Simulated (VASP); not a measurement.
## Ir: single-point calculation

The run: single-point calculation of Ir (P6₃/mmc, 2 atoms in the cell). Method and program: Kohn-Sham DFT of a periodic cell, PBE, VASP PAW PBE potentials, recommended, no spin polarisation (VASP 6.6.1).

The structure derives from a Materials Project entry. It belongs to a series of runs on one base structure; here: grid = ENCUT=460 k=7x7x4 ISMEAR=0 SIGMA=0.2 PREC=Accurate EDIFF=1e-06 LREAL=Auto ADDGRID=False LASPH=True.

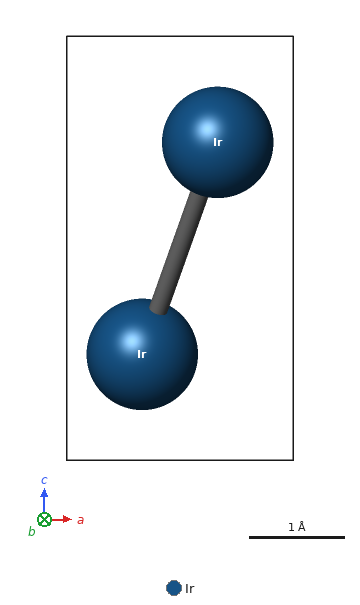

*The structure as given in the input (ball-and-stick view of the cell of the calculation, along the b axis).*

Near neighbours in the crystal (not all of them lie inside the picture): Ir has 12 Ir at 2.74 to 2.75 Å.

## INCAR
```
SYSTEM = Ir
ADDGRID = .FALSE. ; ALGO = Normal
EDIFF = 1E-6 ; ENCUT = 460
GGA = PE ; ISIF = 2
ISMEAR = 0 ; LASPH = .TRUE.
LCHARG = .FALSE. ; LREAL = Auto
LWAVE = .FALSE. ; NELM = 100
PREC = Accurate ; SIGMA = 0.2
```

## KPOINTS
```
k-points
0
G
  7 7 4
  0 0 0
```

## POSCAR
```
Ir
1.0
    2.7513778946      0.0000000000      0.0000000000
   -1.3756889473      2.3827631521      0.0000000000
    0.0000000000      0.0000000000      4.4622900000
Ir
2
Direct
    0.3333333333      0.6666666667      0.2500000000
    0.6666666667      0.3333333333      0.7500000000
```

Command:
```bash
cat potpaw_PBE.64/Ir/POTCAR > POTCAR
mpirun -np 1 vasp_std > vasp.out
```

## OSZICAR
```
N       E                     dE             d eps       ncg     rms          rms(c)
DAV:   1     0.141849484952E+03    0.14185E+03   -0.81782E+03   624   0.127E+03
DAV:   2    -0.126225021515E+02   -0.15447E+03   -0.14138E+03   654   0.353E+02
DAV:   3    -0.186782866094E+02   -0.60558E+01   -0.56927E+01   776   0.792E+01
DAV:   4    -0.187777087531E+02   -0.99422E-01   -0.98872E-01   674   0.891E+00
DAV:   5    -0.187797008517E+02   -0.19921E-02   -0.19919E-02   729   0.126E+00    0.199E+01
DAV:   6    -0.178487479922E+02    0.93095E+00   -0.15453E+00   719   0.173E+01    0.813E+00
DAV:   7    -0.176822707590E+02    0.16648E+00   -0.47641E-01   764   0.918E+00    0.202E+00
DAV:   8    -0.176745451875E+02    0.77256E-02   -0.45706E-03   654   0.684E-01    0.105E+00
DAV:   9    -0.176706496470E+02    0.38955E-02   -0.46843E-03   704   0.101E+00    0.397E-02
DAV:  10    -0.176706589151E+02   -0.92681E-05   -0.24249E-05   816   0.468E-02    0.102E-02
DAV:  11    -0.176706638748E+02   -0.49596E-05   -0.23562E-06   636   0.141E-02    0.220E-03
DAV:  12    -0.176706641545E+02   -0.27975E-06   -0.12872E-07   357   0.447E-03
   1 F= -.17670664E+02 E0= -.17661139E+02  d E =-.190493E-01
```

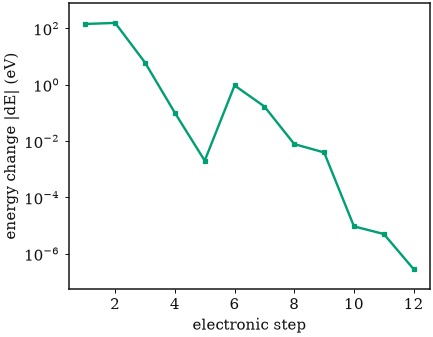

*Convergence of the self-consistent field: energy change |dE| against the electronic step.*

It takes 12 electronic steps. The density is held fixed in the first few steps, and dE rises again when its update begins.

## Parts of OUTCAR
```
SYSTEM = Ir
   EDIFF = 1E-6
   ENCUT = 460
   GGA = PE
   ISIF = 2
   ISMEAR = 0
   LASPH = .TRUE.
   LREAL = Auto
   NELM = 100
   PREC = Accurate

 Found     24 irreducible k-points:

 Following reciprocal coordinates:
            Coordinates               Weight
  0.000000  0.000000  0.000000      1.000000
  0.142857  0.000000  0.000000      6.000000
  0.285714 -0.000000  0.000000      6.000000
  0.428571 -0.000000  0.000000      6.000000
  0.142857  0.142857  0.000000      6.000000
  0.285714  0.142857  0.000000     12.000000
   k-points           NKPTS =     24   k-points in BZ     NKDIM =     24   number of bands    NBANDS=     13
   number of dos      NEDOS =    301   number of ions     NIONS =      2
   total plane-waves  NPLWV =  12800
   dimension x,y,z NGX =    20 NGY =   20 NGZ =   32
   dimension x,y,z NGXF=    40 NGYF=   40 NGZF=   64
   ions per type =               2
   NGX,Y,Z   is equivalent  to a cutoff of  12.08, 12.08, 11.92 a.u.
   NGXF,Y,Z  is equivalent  to a cutoff of  24.17, 24.17, 23.84 a.u.
 SYSTEM =  Ir
   PREC   = accura    normal or accurate (medium, high low for compatibility)
   ISTART =      0    job   : 0-new  1-cont  2-samecut
   ICHARG =      2    charge: 1-file 2-atom 10-const
   ISPIN  =      1    spin polarized calculation?
   LNONCOLLINEAR =      F non collinear calculations
   LSORBIT =      F    spin-orbit coupling
   LASPH  =      T    aspherical Exc in radial PAW
   ENCUT  =  460.0 eV  33.81 Ry    5.81 a.u.   4.81  4.81  7.80*2*pi/ulx,y,z
   NELM   =    100;   NELMIN=  2; NELMDL= -5     # of ELM steps
   EDIFF  = 0.1E-05   stopping-criterion for ELM
   LREAL  =      T    real-space projection
   EDIFFG = 0.1E-04   stopping-criterion for IOM
   NSW    =      0    number of steps for IOM
   IBRION =     -1    ionic relax: 0-MD 1-quasi-New 2-CG
   NFREE  =      0    steps in history (QN), initial steepest desc. (CG)
   ISIF   =      2    stress and relaxation
   ISYM   =      2    0-nonsym 1-usesym 2-fastsym
   POTIM  = 0.5000    time-step for ionic-motion
   TEBEG  =    0.0;   TEEND  =   0.0 temperature during run
   PSTRESS=    0.0 pullay stress
   NELECT =      18.0000    total number of electrons
   NUPDOWN=      -1.0000    fix difference up-down
   EMIN   =  10.00;   EMAX   =-10.00  energy-range for DOS
   EFERMI =   0.00;   METHOD = LEGACY
   ISMEAR =     0;   SIGMA  =   0.20  broadening in eV -4-tet -1-fermi 0-gaus
   EFERMI_NEDOS =   21; number of points for ismear=-14 and -15
   IALGO  =     38    algorithm
   IMIX   =      4    mixing-type and parameters
     AMIX     =   0.40;   BMIX     =  1.00
     AMIX_MAG =   1.60;   BMIX_MAG =  1.00
  volume/ion in A,a.u.               =      14.63        98.71
  Fermi-wavevector in a.u.,A,eV,Ry     =   1.392417  2.631287 26.379323  1.938826
  Thomas-Fermi vector in A             =   2.516162
   LORBIT       =      0    0 simple, 1 ext, 2 COOP (PROOUT), +10 PAW based schemes
   GGA     = PE    functional components
   LHFCALC =     F    Hartree Fock is set to
   AEXX    =    0.0000 exact exchange contribution
   IVDW    =     0    specifies the selected vdW correction
   LEPSILON=     F    determine dielectric tensor
   LRPA    =     F    only Hartree local field effects (RPA)
 non-spin polarized calculation
 Gauss-broadening in eV      SIGMA  =   0.20
  energy-cutoff  :      460.00
  volume of cell :       29.25
 maximum number of plane-waves:       672
 NGX is ok and might be reduce to    20
   NGX =  9   NGY =  9   NGZ = 15

 number of electron      18.0000001 magnetization

 Free energy of the ion-electron system (eV)
  ---------------------------------------------------
  ext. energy  EPLUGINS =         0.00000000
  ---------------------------------------------------
  free energy    TOTEN  =       -17.67066415 eV

  energy without entropy =      -17.65161482  energy(sigma->0) =      -17.66113949

 E-fermi :  10.0052     XC(G=0): -13.7900     alpha+bet :-15.1862

 val. band max:        9.8000122972   @ k =   0.1429   0.0000   0.5000
 cond. band min:      10.0604736554   @ k =   0.2857   0.1429   0.0000
 fundamental gap:      0.2604613583
 Fermi energy:        10.0052122983

 k-point     1 :       0.0000    0.0000    0.0000
  band No.  band energies     occupation
      1      -0.9277      2.00000
      2       2.0995      2.00000
      3       6.1982      2.00000
      4       6.2725      2.00000
      5       6.2725      2.00000
      6       6.8954      2.00000
      7       6.8954      2.00000
      8       7.6922      2.00000
      9       7.6922      2.00000
     10       9.2281      2.00000
     11      10.2188      0.13103
     12      10.2188      0.13103
     13      16.7367      0.00000

 k-point     2 :       0.1429    0.0000    0.0000
  band No.  band energies     occupation
      1      -0.1797      2.00000
      2       2.7276      2.00000
      3       5.4660      2.00000
      4       6.4815      2.00000
      5       6.5513      2.00000
      6       6.9035      2.00000
      7       7.0090      2.00000
      8       7.2764      2.00000
      9       7.4829      2.00000
     10       7.7173      2.00000
     11      10.4438      0.00193
     12      13.1064      0.00000
     13      16.6195      0.00000

 k-point     3 :       0.2857   -0.0000    0.0000
  band No.  band energies     occupation
      1       1.5766      2.00000
      2       3.2967      2.00000
      3       4.5845      2.00000
      4       5.3677      2.00000
      5       6.2018      2.00000
      6       6.5560      2.00000
      7       7.0420      2.00000
      8       8.5154      2.00000
      9       8.5794      2.00000
     10       9.0162      2.00000
     11      10.7352      0.00000
     12      16.4009      0.00000
     13      16.6312      0.00000

 k-point     4 :       0.4286   -0.0000    0.0000
  band No.  band energies     occupation
      1       2.6420      2.00000
      2       2.8434      2.00000
      3       3.5082      2.00000
      4       6.0894      2.00000
      5       6.3127      2.00000
      6       6.6124      2.00000
      7       7.0275      2.00000
      8      10.3150      0.02851
      9      10.6724      0.00000
     10      10.8597      0.00000
     11      11.3597      0.00000
     12      15.9484      0.00000
     13      17.2645      0.00000

 k-point     5 :       0.1429    0.1429    0.0000
  band No.  band energies     occupation
      1       1.1403      2.00000
      2       3.6302      2.00000
      3       4.7743      2.00000
      4       5.1543      2.00000
      5       6.2037      2.00000
      6       6.3607      2.00000
      7       7.4987      2.00000
      8       7.5130      2.00000
      9       8.2469      2.00000
     10       8.8826      2.00000
     11      10.5389      0.00016
     12      15.7929      0.00000
     13      16.4610      0.00000

 k-point     6 :       0.2857    0.1429    0.0000
  band No.  band energies     occupation
      1       2.8453      2.00000
      2       3.5802      2.00000
      3       3.8879      2.00000
      4       5.1473      2.00000
      5       5.8861      2.00000
      6       6.6530      2.00000
      7       6.8685      2.00000
      8       8.7771      2.00000
      9      10.0605      0.69598
     10      10.5789      0.00005
     11      11.1633      0.00000
     12      16.8998      0.00000
     13      18.3572      0.00000

 [... further k-points ...]

------------------------ aborting loop because EDIFF is reached ----------------------------------------

  FORCE on cell =-STRESS in cart. coord.  units (eV):
  Direction    XX          YY          ZZ          XY          YZ          ZX
  --------------------------------------------------------------------------------------
  -------------------------------------------------------------------------------------
  Total       -0.6744247     -0.6744247      0.2357334      0.0000000      0.0000000      0.0000000
  in kB      -36.9364481    -36.9364481     12.9104931      0.0000000      0.0000000      0.0000000
  external PRESSURE =     -20.3208010 kB  Pullay stress =       0.0000000 kB

 VOLUME and BASIS-vectors are now :
 -----------------------------------------------------------------------------
  energy-cutoff  :      460.00
  volume of cell :       29.25
      direct lattice vectors                 reciprocal lattice vectors
     2.751377895  0.000000000  0.000000000     0.363454254  0.209840411  0.000000000
    -1.375688947  2.382763152  0.000000000     0.000000000  0.419680823  0.000000000
     0.000000000  0.000000000  4.462290000     0.000000000  0.000000000  0.224100182

 POSITION                                       TOTAL-FORCE (eV/Angst)
 -----------------------------------------------------------------------------------
     -0.00000      1.58851      1.11557         0.000000     -0.000000      0.000000
      1.37569      0.79425      3.34672        -0.000000      0.000000      0.000000
 -----------------------------------------------------------------------------------
    total drift:                                0.000000     -0.000000     -0.000000

  FREE ENERGIE OF THE ION-ELECTRON SYSTEM (eV)
  ---------------------------------------------------
  free  energy   TOTEN  =       -17.6706641545 eV

  energy  without entropy=      -17.6516148169  energy(sigma->0) =      -17.66113949
```

## CONTCAR
```
Ir
   1.00000000000000
     2.7513778946000000    0.0000000000000000    0.0000000000000000
    -1.3756889473000000    2.3827631520999999    0.0000000000000000
     0.0000000000000000    0.0000000000000000    4.4622900000000003
  Ir
     2
Direct
     0.3333333332999970    0.6666666667000030    0.2500000000000000
     0.6666666667000030    0.3333333332999970    0.7500000000000000

  0.00000000E+00  0.00000000E+00  0.00000000E+00
  0.00000000E+00  0.00000000E+00  0.00000000E+00
```

## Summary

```json
{"quantity": "outcome", "value": "converged"}
{"quantity": "space group (tolerance 0.01 Å)", "value": "P6₃/mmc (194)"}
{"quantity": "electrons treated", "value": "18"}
{"quantity": "free energy", "value": "−17.6707 eV"}
{"quantity": "Fermi energy", "value": "10.005 eV"}
{"quantity": "gap on the k-point mesh", "value": "none (metallic)"}
{"quantity": "pressure", "value": "−2.03 GPa"}
{"quantity": "largest force (length of the vector)", "value": "under 0.001 eV/Å"}
{"quantity": "hardware", "value": "1 thread of Intel Xeon @ 2.90GHz (Ice Lake), 192 GiB of memory available, shared host"}
{"quantity": "wall time", "value": "15 s"}
{"quantity": "peak memory", "value": "0.14 GiB"}
```

Settings noted for this run: grid = ENCUT=460 k=7x7x4 ISMEAR=0 SIGMA=0.2 PREC=Accurate EDIFF=1e-06 LREAL=Auto ADDGRID=False LASPH=True. The settings depart from the standard set-up of this series, which can bear on the numbers. Spin–orbit coupling is left out, which matters for Ir.
